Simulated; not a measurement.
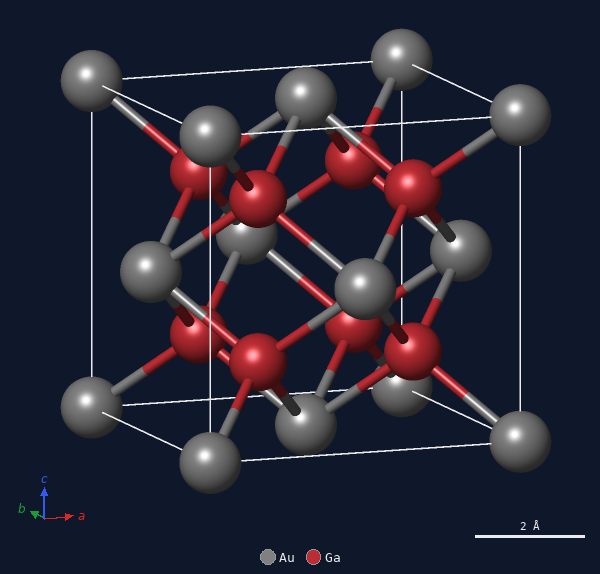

Ball-and-stick representation of a periodic structure, projected slightly off an axis. One conventional unit cell is framed, with atoms on its boundary repeated. Cell: a = 6.14 Å, b = 6.14 Å, c = 6.14 Å, α = 90.00°, β = 90.00°, γ = 90.00°.

Provenance: a structure as deposited in the Crystallography Open Database, scaled to 103.6 % of the listed volume; not relaxed. A calculation with the program used it as input.

Summary of the structure:

Answer. The stoichiometry is Ga₂Au. The lattice is face-centred cubic and the space group Fm-3m (No. 225). Its structure type: fluorite (CaF₂ type). Cell content 8 Ga, 4 Au; Z = 4. Au is coordinated by eight Ga in a cubic arrangement at about 2.7 Å. Ga bonds to four Au in a tetrahedral arrangement at about 2.7 Å. The bonds build a three-dimensional framework.

Computational set-up: DFT, PAW plane waves, PBE, spin-orbit, E_cut = 420 eV, k-points about 0.18 Å⁻¹ apart, Fermi-Dirac smearing of 0.011 eV, no moments seeded, so the run stays non-magnetic, spinor wavefunctions.

What does the calculation say: metal or gapped?

Answer. No gap: in this calculation bands cross the Fermi level.

State the Bader charges by element.

Answer. Ga +0.54 e; Au -1.08 e.

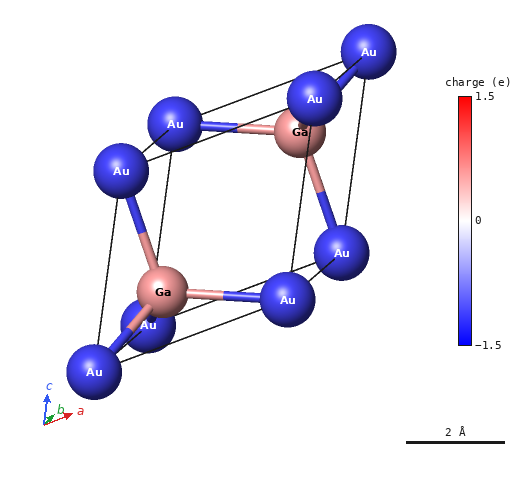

The atoms coloured by those charges. The run's cell of 3 atoms is drawn, so axes and origin can differ from the first picture.

Has the structure come to rest?

Answer. No. All forces vanish to within 0.01 eV/Å. The pressure is 2.1 GPa, so the cell would expand.

Run time: the run behind this (3 atoms in its input) took 23 s of wall time on 2 threads (processor not recorded). The program was a development build.
